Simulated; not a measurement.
# Two runs on CuO

System: CuO (C2/c, 4 atoms in the cell).
Method of run 1: Kohn-Sham DFT of a periodic cell, PBE, built-in PAW, no spin polarisation.

The structure derives from an entry of the Crystallography Open Database. Text and figures count atoms from 1; the logs count them from 0 in places.

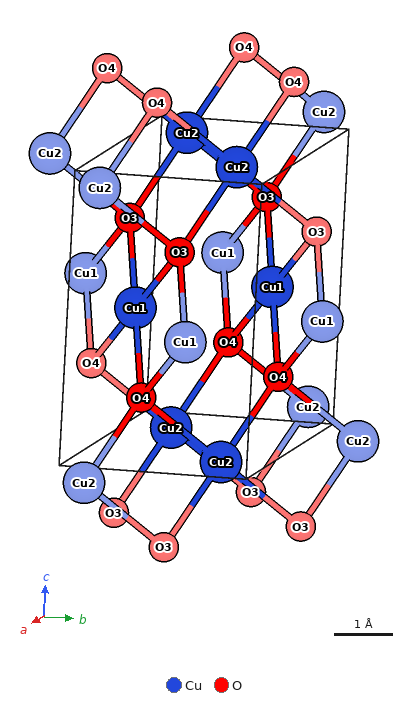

Figure 1. The structure (ball-and-stick view of the cell 2 times as large as that of the calculation, set on its symmetry axes, seen slightly off an axis; neighbours outside the cell are drawn fainter; atoms are numbered from 1 in the order of the input). Near neighbours in the crystal (not all of them lie inside the picture): Cu has 4 O at 1.95 to 1.96 Å; O has 4 Cu at 1.95 to 1.96 Å.

### Input, run 1
```yaml
crystal:
  lattice:
    - [2.34185, -1.7113, 0.0]
    - [2.34185, 1.7113, 0.0]
    - [-0.8500274268, 0.0, 5.0578693947]
  atoms:
    - { symbol: Cu, position: [0.5, 0.0, 0.5] }
    - { symbol: Cu, position: [0.0, 0.5, 0.0] }
    - { symbol: O, position: [0.4184, 0.5816, 0.75] }
    - { symbol: O, position: [0.5816, 0.4184, 0.25] }
hamiltonian:
  xc: pbe
  pseudopotentials: { kind: paw }
kpoints:
  mp_grid: { grid: [10, 10, 5] }
scf:
  occupations: { method: fermi_dirac, width: 0.05 }
basis:
  ecutwfc: "250 eV"
output:
  forces: true
  stress: true
  eigenvalues: true
  write_density: true
  write_potential: true
  elf: true
  volumetric_format: npy
```

Command:
```bash
dft run input.yaml --threads 2 --pin off --max-ram 5120MiB --backend cpu --events-out ev --progress --plain --runs-dir out
```

Hardware: 2 threads of Arm Neoverse V1, 24 GiB of memory available, shared host.

### Output, shortened to warnings, some set-up lines, iterations and results (run 1)
```
Warning: basis.ecutwfc = 250 eV is below the records' recommended 420 eV, and the density's cutoff is lower with it unless basis.ecutrho_ratio is high enough to keep the records' density cutoff: compare with a run at a higher cutoff
Basis set: ecut = 250 eV, 371 PW (Γ), exchange–correlation on 30×30×54 points (8 copies of the dense FFT grid, shifted against one another)
Symmetry: 4 space group operations
k-points: 141 of 500
Initial density: superposition of atomic densities (neutral atoms: chi_scale 0, normalization atom), corrected by the library's trained network
[...]
SCF iter   1: F=—  HF=-14374.698967 eV  |F-HF|=—  |Δ(HF+E_count)|=         —  Δρ=5.94e-2  dr2=4.76e-1  ethr=1.77e-3  ⟨swp⟩=4.0  Hψ=13785  notcnv=0
SCF iter   2: F=—  HF=-14374.155007 eV  |F-HF|=—  |Δ(HF+E_count)|=   5.44e-1  Δρ=4.13e-2  dr2=4.14e-1  ethr=9.52e-4  ⟨swp⟩=2.0  Hψ=9588  notcnv=0
SCF iter   3: F=—  HF=-14374.117552 eV  |F-HF|=—  |Δ(HF+E_count)|=   3.75e-2  Δρ=2.07e-2  dr2=1.25e-1  ethr=8.28e-4  ⟨swp⟩=2.0  Hψ=4849  notcnv=0
SCF iter   4: F=—  HF=-14374.080403 eV  |F-HF|=—  |Δ(HF+E_count)|=   3.71e-2  Δρ=2.56e-3  dr2=2.09e-3  ethr=2.49e-4  ⟨swp⟩=2.0  Hψ=4957  notcnv=0
SCF iter   5: F=—  HF=-14374.081318 eV  |F-HF|=—  |Δ(HF+E_count)|=   9.14e-4  Δρ=5.23e-4  dr2=9.42e-5  ethr=4.18e-6  ⟨swp⟩=2.0  Hψ=7213  notcnv=0
SCF iter   6: F=—  HF=-14374.081293 eV  |F-HF|=—  |Δ(HF+E_count)|=   2.49e-5  Δρ=1.57e-4  dr2=1.05e-5  ethr=1.88e-7  ⟨swp⟩=1.1  Hψ=4384  notcnv=0
SCF iter   7: F=—  HF=-14374.081298 eV  |F-HF|=—  |Δ(HF+E_count)|=   4.82e-6  Δρ=3.65e-5  dr2=4.15e-7  ethr=2.10e-8  ⟨swp⟩=2.3  Hψ=5926  notcnv=0
SCF iter   8: F=-14374.081298 eV  HF=-14374.081298 eV  |F-HF|=5.98e-9  |Δ(HF+E_count)|=   3.50e-7  Δρ=8.12e-6  dr2=2.42e-8  ethr=2.00e-10  ⟨swp⟩=7.8  Hψ=24808  notcnv=0
SCF 1 converged in 8 iterations: F = -14374.081298 eV  dr2 = 2.42e-8
SCF converged after 8 iterations
Free energy (F): -14374.081298 eV
Harris-Foulkes:  -14374.081298 eV  (|F-HF|=5.98e-9)
Internal energy: -14374.061664 eV  (E = F + TS)
E sigma→0 (E₀):  -14374.071481 eV
Entropy (-TS):   -0.019634 eV (-4.909 meV/atom)
Fermi energy:    11.837024 eV
--- Per-component energies (eV) ---
  E_band       = -882.453416
  E_kinetic    = 963.320685
  E_local      = -9715.220085  (includes V_loc(G=0)·N_el)
  E_nonlocal   = 948.285645
  E_hartree    = 4231.956392
  E_xc         = -326.574439
  E_vxc        = -419.159518  (∫ρ·V_xc dr)
  E_paw        = -3711.497024  (= ΣΔE_a)
  E_vpaw       = -1123.589783  (= ΣTr[D̂ρ^β])
  E_aug_tail   = -0.004906  (compensation charges beyond the density's cutoff)
  E_ewald      = -6764.327933
  E_smearing   = -0.019634  (= −TS)
  E_closure    = -0.000000  (closes the sum)
  Σ components = -14374.081298   (vs F -14374.081298, Δ=0.00e0)
--- Forces (eV/Å), atoms counted from 1 ---
  atom   1  Cu     0.00000000     0.00000000     0.00000000
  atom   2  Cu     0.00000000     0.00000000    -0.00000000
  atom   3  O     -0.00000000    -0.25500924    -0.00000000
  atom   4  O      0.00000000     0.25500924     0.00000000
  max |Σ_I F_I| component: 1.26e-29 eV/Å
--- Stress (GPa, compression-positive) ---
        3.023608       0.000000       0.617615
        0.000000       6.543648       0.000000
        0.617607       0.000000       0.022322
  P = ⅓ Tr σ = 3.1965 GPa (31.965 kbar)
```

For run 2 the input was changed thus:
```diff
-  pseudopotentials: { kind: paw }
+  pseudopotentials: { kind: paw, accuracy: stringent }
-basis:
-  ecutwfc: "250 eV"
```

What does this change do to the results?

The total energies belong to different models, so their difference says nothing on which is more stable or more accurate. The pressure goes from 3.20 to 5.89 GPa. The number of SCF iterations is the same. The plane waves at Γ go from 371 to 3967. On the same kind of shared host run 2 took about 5.4 times as long.

### Output, shortened to warnings, some set-up lines, iterations and results (run 2)
```
Warning: The stringent table, which hamiltonian.pseudopotentials names, holds the potential of the library's standard table for Cu, O (one content_sha256, or a second file that the publisher made of the same generator input, which states another). The run takes no other species from the library, so that hamiltonian.pseudopotentials.accuracy: standard would change no potential of it. For O the …
Basis set: ecut = 1224.512381 eV, 3967 PW (Γ), exchange–correlation on 108×108×192 points (8 copies of the dense FFT grid, shifted against one another)
Symmetry: 4 space group operations
k-points: 141 of 500
Initial density: superposition of atomic densities (chi_scale 0.1, normalization cell, long waves kept (reshape's long-wave potential 0.00 eV rms))
[...]
SCF iter   1: F=—  HF=-6931.179467 eV  |F-HF|=—  |Δ(HF+E_count)|=         —  Δρ=1.20e-1  dr2=2.83e0  ethr=3.10e-3  ⟨swp⟩=5.4  Hψ=13653  notcnv=0
SCF iter   2: F=—  HF=-6930.647251 eV  |F-HF|=—  |Δ(HF+E_count)|=   5.32e-1  Δρ=4.32e-2  dr2=2.48e-1  ethr=3.10e-3  ⟨swp⟩=2.0  Hψ=5910  notcnv=0
SCF iter   3: F=—  HF=-6930.606491 eV  |F-HF|=—  |Δ(HF+E_count)|=   4.08e-2  Δρ=1.54e-2  dr2=3.27e-2  ethr=7.29e-4  ⟨swp⟩=2.0  Hψ=3520  notcnv=0
SCF iter   4: F=—  HF=-6930.606483 eV  |F-HF|=—  |Δ(HF+E_count)|=   7.79e-6  Δρ=2.33e-3  dr2=1.99e-3  ethr=9.63e-5  ⟨swp⟩=2.0  Hψ=4368  notcnv=0
SCF iter   5: F=—  HF=-6930.607367 eV  |F-HF|=—  |Δ(HF+E_count)|=   8.84e-4  Δρ=5.17e-4  dr2=5.22e-5  ethr=5.85e-6  ⟨swp⟩=2.8  Hψ=5835  notcnv=0
SCF iter   6: F=—  HF=-6930.607432 eV  |F-HF|=—  |Δ(HF+E_count)|=   6.45e-5  Δρ=1.86e-4  dr2=9.74e-6  ethr=1.54e-7  ⟨swp⟩=2.3  Hψ=5385  notcnv=0
SCF iter   7: F=—  HF=-6930.607432 eV  |F-HF|=—  |Δ(HF+E_count)|=   4.36e-7  Δρ=3.89e-5  dr2=4.98e-7  ethr=2.87e-8  ⟨swp⟩=2.4  Hψ=5428  notcnv=0
SCF iter   8: F=-6930.607433 eV  HF=-6930.607432 eV  |F-HF|=1.27e-8  |Δ(HF+E_count)|=   2.33e-7  Δρ=8.23e-6  dr2=1.87e-8  ethr=2.94e-10  ⟨swp⟩=9.3  Hψ=23039  notcnv=0
SCF 1 converged in 8 iterations: F = -6930.607433 eV  dr2 = 1.87e-8
SCF converged after 8 iterations
Free energy (F): -6930.607433 eV
Harris-Foulkes:  -6930.607432 eV  (|F-HF|=1.27e-8)
Internal energy: -6930.588145 eV  (E = F + TS)
E sigma→0 (E₀):  -6930.597789 eV
Entropy (-TS):   -0.019287 eV (-4.822 meV/atom)
Fermi energy:    9.862447 eV
--- Per-component energies (eV) ---
  E_band       = 158.286092
  E_kinetic    = 997.279991
  E_local      = -2824.802695  (includes V_loc(G=0)·N_el)
  E_nonlocal   = 708.597870
  E_hartree    = 1111.312420
  E_xc         = -1415.133638
  E_vxc        = -953.703526  (∫ρ·V_xc dr)
  E_paw        = -2703.925056  (= ΣΔE_a)
  E_vpaw       = 8.288843  (= ΣTr[D̂ρ^β])
  E_aug_tail   = 0.000040  (compensation charges beyond the density's cutoff)
  E_ewald      = -2803.917077
  E_smearing   = -0.019287  (= −TS)
  E_closure    = -0.000000  (closes the sum)
  Σ components = -6930.607433   (vs F -6930.607433, Δ=0.00e0)
--- Forces (eV/Å), atoms counted from 1 ---
  atom   1  Cu     0.00000000    -0.00000000     0.00000000
  atom   2  Cu     0.00000000     0.00000000     0.00000000
  atom   3  O      0.00000000    -0.25159675     0.00000000
  atom   4  O      0.00000000     0.25159675     0.00000000
  max |Σ_I F_I| component: 1.26e-29 eV/Å
--- Stress (GPa, compression-positive) ---
        5.648395      -0.000000      -1.170983
       -0.000000       7.029605       0.000000
       -1.170984       0.000000       4.994173
  P = ⅓ Tr σ = 5.8907 GPa (58.907 kbar)
```

### The two runs side by side

```csv
quantity,run 1,run 2
outcome,converged,converged
free energy per atom (eV),−3593.5203,−1732.6519
"energy per atom, smearing taken to zero (eV)",−3593.5179,−1732.6494
gap on the mesh (eV),0.00,0.00
pressure (GPa),3.20,5.89
largest force (eV/Å),0.255,0.252
SCF iterations,8,8
irreducible k-points,141,141
plane waves at Γ,371,3967
wall time (shared host),3.3 s,18 s
```

For both runs: The run has no spin polarisation, so a magnetic state may lie lower. For run 1: Warnings: the cutoff is below the recommended one. For run 2: The cell is under a pressure of 5.9 GPa at this level, so it is not at its volume of zero pressure.
